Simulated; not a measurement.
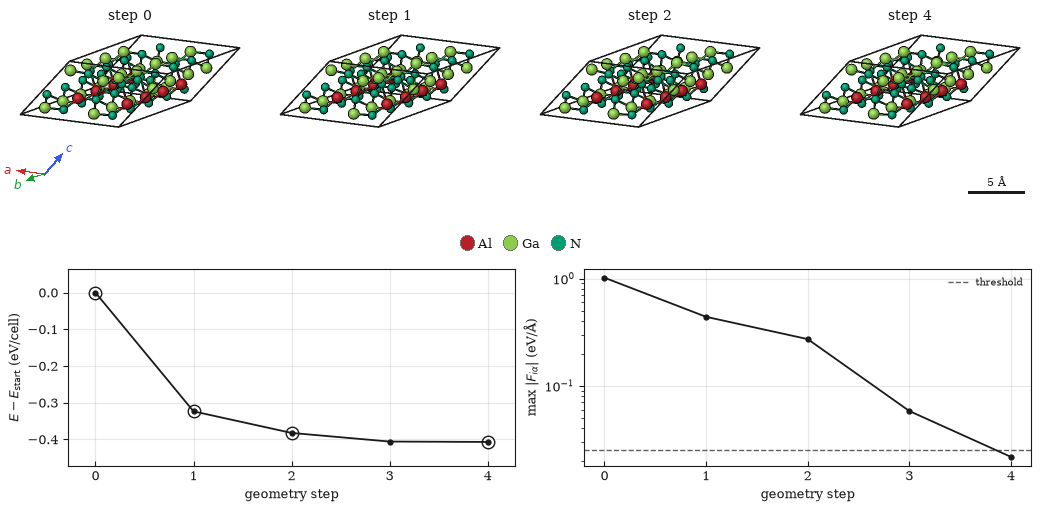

Frames of a relaxation of a defect cell of composition Al₄Ga₁₂N₁₅ (cell charge −1), marked on the history of the run. Style: ball-and-stick. Shown: the conventional cell (2 times the calculation's cell), from a free direction. Lengths and directions refer to the drawn axes.

Case: N vacancy (site b), charge -1, atoms relaxed at the host's cell.

The calculation used an electronic-structure code, DFT PBE, scalar-relativistic, plane waves, PAW. (plane-wave cutoff 420 eV; k-point mesh 2 × 2 × 2; occupations gaussian; smearing width 0.01 eV; mesh shifted by (0.5, 0.5, 0.5); no spin polarisation; atoms relaxed in a fixed cell; force threshold 0.025 eV/Å; at most 45 steps)

What happens along the run?

Answer. The energy falls by 0.407 eV per cell of the calculation in 4 geometry steps. Largest force component: 1 eV/Å at the start, 0.022 eV/Å at the end. A Ga atom moves most: 0.15 Å along [−1 0 −1]. Largest moves by element: Ga 0.15 Å, Al 0.11 Å, N 0.10 Å. The lattice vectors keep their values. Among the contacts that change: Ga–N 2.022 → 2.089 Å, Ga–N 1.991 → 2.053 Å, Al–N 1.907 → 1.951 Å, Ga–N 1.987 → 2.029 Å. Bond angles that change, for instance: N–Ga–N 104.1° → 97.7°, Al–N–Ga 104.0° → 97.9°, Ga–N–Ga 104.1° → 99.0°. From step 0 to 1: a Ga atom moves most (0.10 Å), energy −0.323 eV per cell of the calculation. From step 1 to 2: Ga atoms move most (0.08 Å), energy −58.8 meV per cell of the calculation. From step 2 to 4: Ga and N atoms move most (0.03 Å), energy −24.6 meV per cell of the calculation.

```tsv
step	E − E(0), meV/atom	largest force component, eV/Å
0	0.00	1.0190
1	-10.43	0.4397
2	-12.33	0.2725
3	-13.09	0.0582
4	-13.12	0.0217
```

Limits of the set-up: the periodic images lie only 7.6 Å apart, so the values are limited by the cell's size; the cell is charged, on a uniform background, and energies carry no finite-size correction.

Run time: the PBE relaxation behind this (31 atoms in its input) took 12 s (wall time) on 4 threads of AMD EPYC 9R45 (Zen 5), with a peak memory of 1.2 GiB. The command was `dft run input.yaml --threads 4 --pin off --max-ram 10240MiB --backend cpu --events-out ev --progress --plain --runs-dir out`. The machine was shared with other jobs. The program was a development build.
